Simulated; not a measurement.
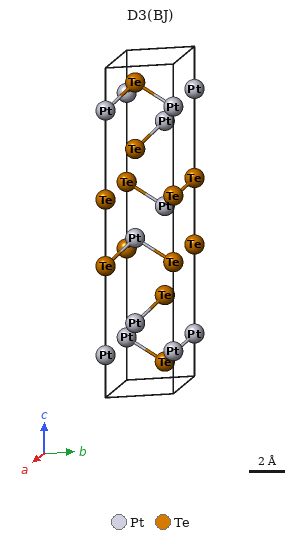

Crystalline TePt (set up in R-3m), relaxed (cell and atoms) with several dispersion corrections. The picture shows the result with D3(BJ). A ball-and-stick model of the conventional cell (3 times the calculation's cell), seen slightly off an axis. Lengths and directions refer to the drawn axes.

Computed with an electronic-structure code: PBE, built-in PAW. Set-up: plane-wave cutoff 420 eV; k-point mesh 8 × 8 × 8; occupations fermi-dirac; smearing width 0.05 eV; no spin polarisation; cell and atoms relaxed; force threshold 0.01 eV/Å.

| dispersion correction | volume (Å³/atom) | a (Å) | c (Å) |
| --- | --- | --- | --- |
| none | ? | ? | ? |
| D3(BJ) | 22.301 | 3.971 | 19.595 |
| D3(BJ)-ATM | 22.513 | 3.978 | 19.716 |
| D4 | 22.337 | 3.972 | 19.620 |

### Fill in the missing row.

With none the volume is the largest of the series, above D3(BJ)-ATM (22.513). The calculation gives 23.902 Å³/atom (a = 4.017 Å, c = 20.526 Å). In order of volume: D3(BJ) < D4 < D3(BJ)-ATM < none; the spread is 7.2 %.

Whether another phase lies lower wasn't checked.

Time and hardware: 4 timed runs behind this (inputs of 4 atoms) took 14 to 16 s of wall time each, on 2 threads of AMD EPYC 9R45 (Zen 5). Among them: PBE+D4 cell relaxation, 15 s; PBE+D3(BJ) cell relaxation, 16 s; PBE cell relaxation, 16 s. This isn't a like-for-like benchmark. The hosts were shared with other jobs. The program was a development build.
